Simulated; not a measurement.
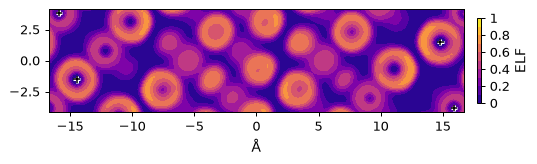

The ELF on a plane through atoms (crosses mark nuclei in the plane).

Method: DFT PBE, scalar-relativistic, plane waves, PAW.

Candidates:
A. Bi2Te3, a = 4.45 Å, b = 4.45 Å, c = 32.42 Å, α = 90.00°, β = 90.00°, γ = 120.00°. Space group P-3m1.
B. InSb (slab), a = 9.38 Å, b = 9.38 Å, c = 20.79 Å, α = 90.00°, β = 90.00°, γ = 120.00°. 

Question: Which candidate gave the map?

Answer: Candidate A: Bi2Te3 on the (111) plane of the conventional cell, which holds Bi and Te.

Cost: of two timed runs behind this, the shorter needed 18 s of wall time and the longer 35 s, on 2 to 4 threads of AMD EPYC 9R45 (Zen 5) or Intel Xeon Platinum 8488C (Sapphire Rapids). Shared hosts; development build.
